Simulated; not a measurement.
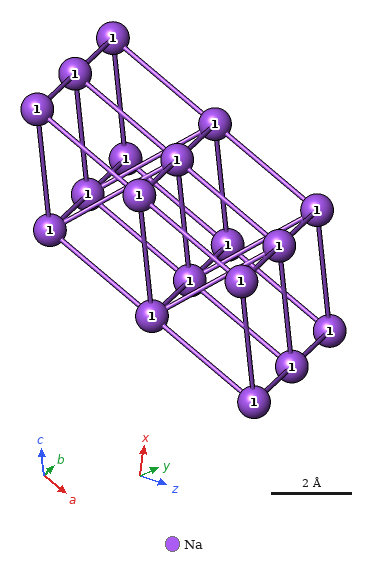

A scan of solid Na (Im-3m): the cell is strained equally along x and y and separately along z, with the atoms kept at their fractional coordinates. x, y and z are the Cartesian axes of the input. The picture shows the reference cell. Style: ball-and-stick. Shown: the cell of the calculation, repeated 2 × 2 × 1 with one cell outlined, slightly off an axis.

Level of theory: DFT PBE, scalar-relativistic, plane waves, PAW. (plane-wave cutoff 420 eV; k-point mesh 16 × 16 × 16; occupations gaussian; smearing width 0.15 eV; no spin polarisation). Energies (free energies at the smearing named) are counted from the cell as listed in its source, which wasn't relaxed.

Input
```yaml
crystal:
  lattice:
    - [-2.1175, 2.1175, 2.1175]
    - [2.1175, -2.1175, 2.1175]
    - [2.1175, 2.1175, -2.1175]
  atoms:
    - { symbol: Na, position: [0.0, 0.0, 0.0] }
basis:
  ecutwfc: 420
kpoints:
  mp_grid: { grid: [16, 16, 16] }
hamiltonian:
  xc: pbe
scf:
  occupations: { method: gaussian, width: 0.15 }
output:
  forces: true
  stress: true
  eigenvalues: true
```

### What energies does the calculation give on a grid with rows −0.030, −0.015, 0.000, 0.015, 0.030 and columns −0.030, −0.015, 0.000, 0.015, 0.030 (strain along x and y; strain along z)?

Rows: strain along x and y; columns: strain along z; values in meV/atom.

|  | −0.030 | −0.015 | 0.000 | 0.015 | 0.030 |
| --- | --- | --- | --- | --- | --- |
| −0.030 | 3.2 | 1.6 | 0.5 | −0.2 | −0.4 |
| −0.015 | 0.4 | −0.4 | −0.6 | −0.4 | 0.1 |
| 0.000 | −0.5 | −0.5 | 0.0 | 0.9 | 2.2 |
| 0.015 | 0.3 | 1.0 | 2.2 | 3.8 | 5.8 |
| 0.030 | 2.6 | 4.0 | 5.8 | 8.0 | 10.6 |

In pairs of (strain along x and y; strain along z): the lowest computed point lies at (−0.015, 0.000) (−0.6 meV/atom), the highest at (0.030, 0.030) (10.6 meV/atom). The valley is tilted: raising the in-plane strain is made harder by raising the strain along z. Over the ranges scanned the energy rises more along the first axis, the in-plane strain. The pressure runs from −0.7 GPa at (0.030, 0.030) to 0.6 GPa at (−0.030, −0.030).

Time and hardware: 25 of the runs behind this (PBE single point) took 0.91 to 2.3 s of wall time each (median 2.1 s), on one thread of virtual AMD Turin (Zen 5), where recorded. Some hosts were shared, so the times are rough. The program was a development build.
